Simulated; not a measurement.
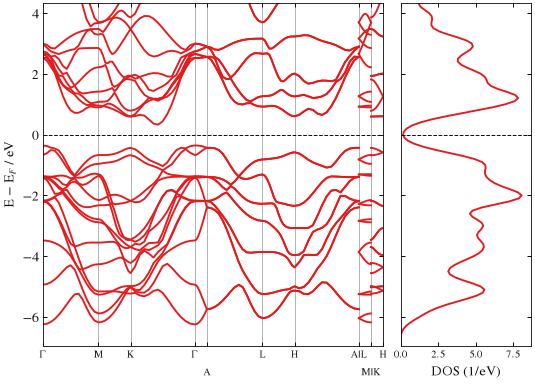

Band structure and density of states. Energies are counted from the Fermi level. The DOS curve is built from the levels of the k mesh with Gaussians 0.55 eV wide, which also blur the band edges; ripples of that width can come from the mesh.

System: MoTe$_{2}$, space group P6_3/mmc (No. 194), 6 atoms in the cell.

```cif
data_structure
_symmetry_space_group_name_H-M 'P6_3/mmc'
_symmetry_Int_Tables_number 194
_cell_length_a 3.5182
_cell_length_b 3.5182
_cell_length_c 13.9736
_cell_angle_alpha 90.000
_cell_angle_beta 90.000
_cell_angle_gamma 120.000
_cell_volume 149.79
loop_
_atom_site_label
_atom_site_type_symbol
_atom_site_symmetry_multiplicity
_atom_site_Wyckoff_symbol
_atom_site_fract_x
_atom_site_fract_y
_atom_site_fract_z
_atom_site_occupancy
Te1 Te 4 f 0.66667 0.33333 0.37900 1
Mo1 Mo 2 c 0.66667 0.33333 0.75000 1
```

Method: LDA, built-in PAW, no spin polarisation, no spin-orbit coupling, 9×9×2 k mesh, 420 eV cutoff.

> Is there a gap? Give its size, its kind and where the band edges lie.

A semiconductor. The gap along this path is 0.69 eV and indirect, from the valence-band top at Γ to the conduction-band bottom between K and Γ; the smallest direct gap is 1.03 eV, at K. At A the top valence band lies only 0.08 eV lower.

> What are the direct gaps at L, A and M?

The direct gaps are 1.74 eV at L, 2.99 eV at A and 1.57 eV at M.

> How many bands meet at the valence-band top?

The top valence level at Γ is a single band, not degenerate (spin aside).

> Where is the tallest peak of the filled states in the window?

Within the window shown, the tallest peak of the filled states lies 1.6 eV under the valence-band top, at about 8.1 states per eV and cell.

Spin-orbit coupling is left out, which matters for Te and Mo. The PAW data sets were made with another functional. LDA, GGA and most meta-GGA functionals understate gaps. The cell is at −3 GPa in this functional.

Time and hardware: the LDA band structure behind this (6 atoms in its input) needed 45 s on 2 threads of Intel Xeon at 2.5 GHz (Skylake/Cascade Lake). The command was `dft run input.yaml --threads 2 --pin off --max-ram 5632MiB --backend cpu --events-out ev --progress --plain --runs-dir out`. The host was shared, and the program was a development build.
